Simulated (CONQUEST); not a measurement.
## A series of single points on LaCuSb2

System: LaCuSb2 (P4/nmm, 8 atoms in the cell).
Method: Kohn-Sham DFT of a periodic cell, PBE, PseudoDojo NC PBE, no spin polarisation (CONQUEST 1.3).

The 7 runs differ only in the geometry, by an even scaling of the cell at fixed fractional positions. The structure derives from a Materials Project entry.

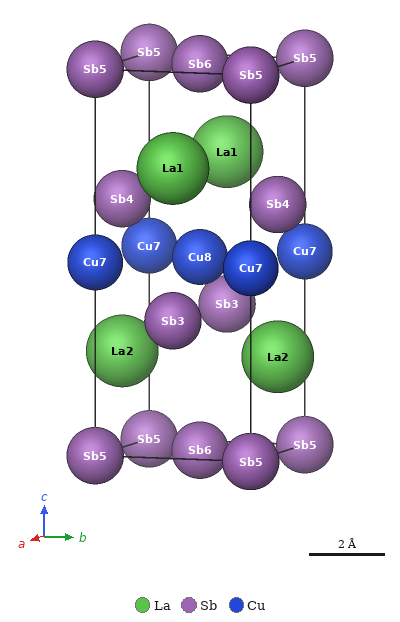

Figure 1. The structure of run 4 (spheres-only view of the cell of the calculation, seen slightly off an axis; atoms are numbered from 1 in the order of the input).

## Input of run 4
```
IO.Title LaCuSb2
IO.Coordinates coords.dat
IO.FractionalAtomicCoords T
IO.Iprint 2
IO.Iprint_init 1
General.NumberOfSpecies 3
General.PseudopotentialType hamann
AtomMove.TypeOfRun static
AtomMove.FullStress T
Grid.PointsAlongX 48
Grid.PointsAlongY 48
Grid.PointsAlongZ 120
DM.SolutionMethod diagon
Diag.MPMesh T
Diag.GammaCentred T
Diag.MPMeshX 6
Diag.MPMeshY 6
Diag.MPMeshZ 3
Diag.kT 0.00183747
minE.SCTolerance 1e-6
SC.MaxIters 100
IO.AtomChargeOutput T
%block ChemicalSpeciesLabel
1 138.910 La
2 121.750 Sb
3 63.550 Cu
%endblock
```

Command:
```bash
OMP_NUM_THREADS=1 Conquest
```

Lattice vectors (Å) and fractional positions of run 4:
```
   4.396548    0.000000    0.000000
   0.000000    4.396548    0.000000
   0.000000    0.000000   10.379486
La  0.000000  0.500000  0.750714
La  0.500000  0.000000  0.249286
Sb  0.000000  0.500000  0.356643
Sb  0.500000  0.000000  0.643357
Sb  0.000000  0.000000  0.000000
Sb  0.500000  0.500000  0.000000
Cu  0.000000  0.000000  0.500000
Cu  0.500000  0.500000  0.500000
```

Run 3 has the same physical settings and fractional positions; its lattice vectors (Å) are:
```
   4.367040    0.000000    0.000000
   0.000000    4.367040    0.000000
   0.000000    0.000000   10.309823
```

## Results, with one run withheld

| run | volume per atom (Å³) | free energy per atom, from the lowest run given (meV) | pressure (GPa) |
| --- | --- | --- | --- |
| 1 | 23.574 | 57.41 | 8.10 |
| 2 | 24.076 | 34.95 | 6.26 |
| 3 | 24.577 | ? | ? |
| 4 | 25.079 | 7.24 | 2.50 |
| 5 | 25.581 | 1.56 | 1.15 |
| 6 | 26.082 | 0.00 | −0.17 |
| 7 | 26.584 | 2.39 | −1.37 |

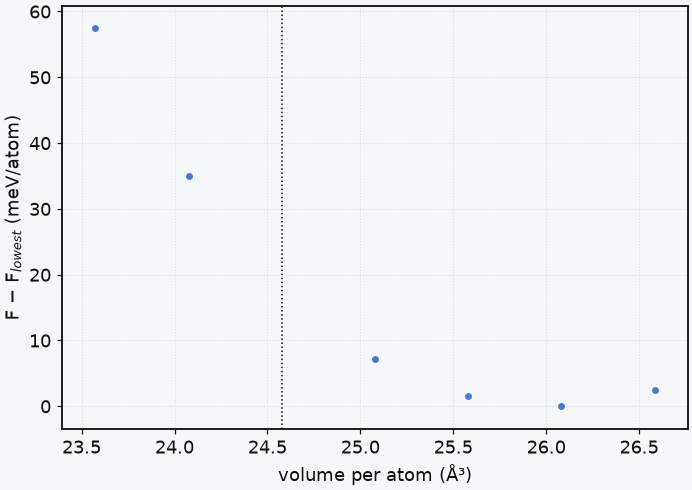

Figure 2. Free energy per atom of the runs given; the dotted line marks run 3.

What should run 3 give?

A cubic polynomial in V^(−2/3) (the Birch–Murnaghan form), fitted to the 6 runs given, misses them by at most 0.19 meV per atom. With x = V^(−2/3) − 0.11657 Å⁻², it reads F = 6.6756 + 5098.3 x + 9.6474e+05 x² + 2.0814e+06 x³ (meV per atom). At run 3 it gives 18.38 meV per atom, and the run itself gives 18.11. The slope of the fit gives a pressure −dF/dV of 4.35 GPa there, and the run prints 4.50 GPa. The two needn't agree exactly: the fit is approximate, and the printed stress carries an error of its own. The fit has its minimum at 26.013 Å³ per atom, where V d²F/dV² gives 67.3 GPa. Cell shape and fractional positions are held, so this is the stiffness under even scaling; the relaxed bulk modulus wasn't computed.

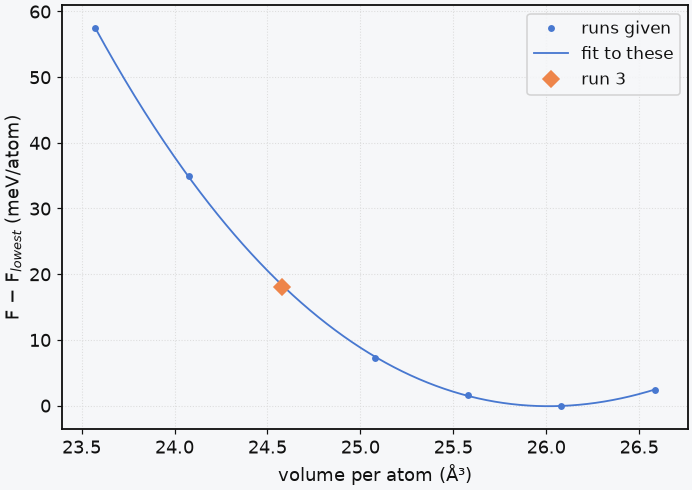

Figure 3. The fit and the withheld run.

## Some lines of the output (run 3)
```
[...]
          DFT Total Energy                 :      -813.345085412981007 Ha
          Free Energy (E-TS)               :      -813.353123802893606 Ha
          DFT Total Energy                 :      -813.352274450089453 Ha
          Free Energy (E-TS)               :      -813.353123219542567 Ha
          DFT Total Energy                 :      -813.352273345311460 Ha
          Free Energy (E-TS)               :      -813.353122344993380 Ha
          DFT Total Energy                 :      -813.352272741943352 Ha
          Free Energy (E-TS)               :      -813.353122736066553 Ha
          DFT Total Energy                 :      -813.352266703176383 Ha
          Free Energy (E-TS)               :      -813.353122680006663 Ha
          DFT Total Energy                 :      -813.352273076212214 Ha
      | Free Energy as E-TS      =      -813.353122680006663 Ha
      |* DFT total energy        =      -813.352273076212214 Ha
    force: Average pressure:      4.49833528 GPa
```

Notes: With a small basis of atomic orbitals these values can differ much from converged plane-wave results.

Timing: 7 timed runs behind this (PBE equation of state) took 5.8 to 6.8 min of wall time each (median 6.4 min), on one thread of Intel Xeon Platinum 8488C (Sapphire Rapids). The hosts were shared with other jobs.
